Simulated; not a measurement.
One cell, run at 4 values of the smearing width.
The run: Hf2S (P6_3/mmc, 6 atoms in the cell), by DFT PBEsol, scalar-relativistic, plane waves, PAW; cutoff 420 eV, 12×12×4 k-mesh, Fermi–Dirac smearing.
ΔE is the free energy less its value at the smallest setting, 0.02 eV.
Dashed lines or grey bands mark the tolerance: 1 meV/atom and 0.005 eV/Å.
On logarithmic panels, open markers lie below the reference value and filled ones above.
The atoms sit off their equilibrium sites.
Values: 0.5 eV, 0.2 eV, 0.05 eV and 0.02 eV.

How do the results converge (to 1 meV/atom and 0.005 eV/Å)?

The free energy at the last setting but one, 0.05 eV, is still more than 1 meV/atom from the smallest setting's value, so the scan doesn't show it converged. It is off by 240 meV/atom at 0.5 eV, 30 meV/atom at 0.2 eV and 1.8 meV/atom at 0.05 eV (always below it). The largest force at the last setting but one, 0.05 eV, is still more than 0.005 eV/Å from the smallest setting's value, so the scan doesn't show it converged. It is off by 0.39 eV/Å at 0.5 eV, 0.045 eV/Å at 0.2 eV and 0.014 eV/Å at 0.05 eV. The free energy falls with the width because it holds the −TS term of the fractional occupations.

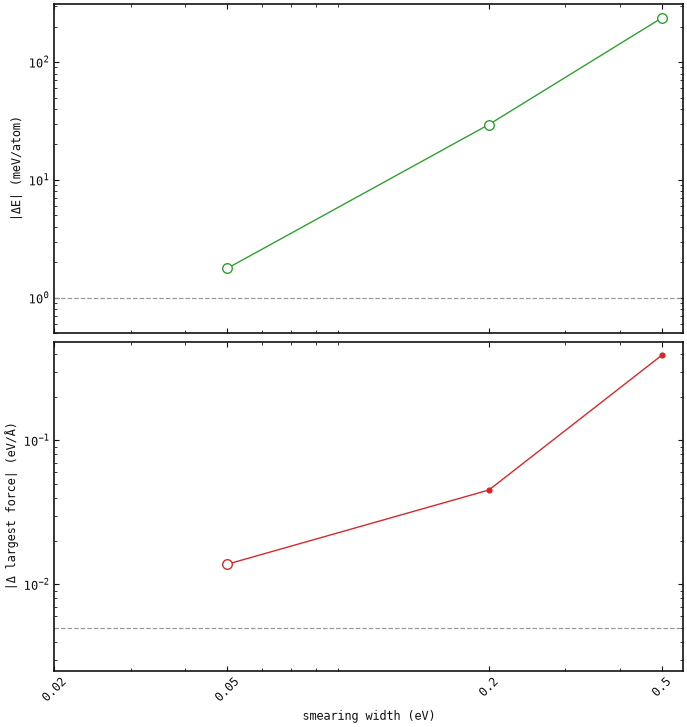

Timing: 4 timed runs behind this (PBEsol single point; inputs of 6 atoms) took 6.3 to 7 s of wall time each, on one thread of AMD EPYC 9R45 (Zen 5). Launch command: `dft run input.yaml --threads 1 --pin off --max-ram 2560MiB --backend cpu --events-out ev --progress --plain --runs-dir out`. The hosts were shared with other jobs. The program was a development build.
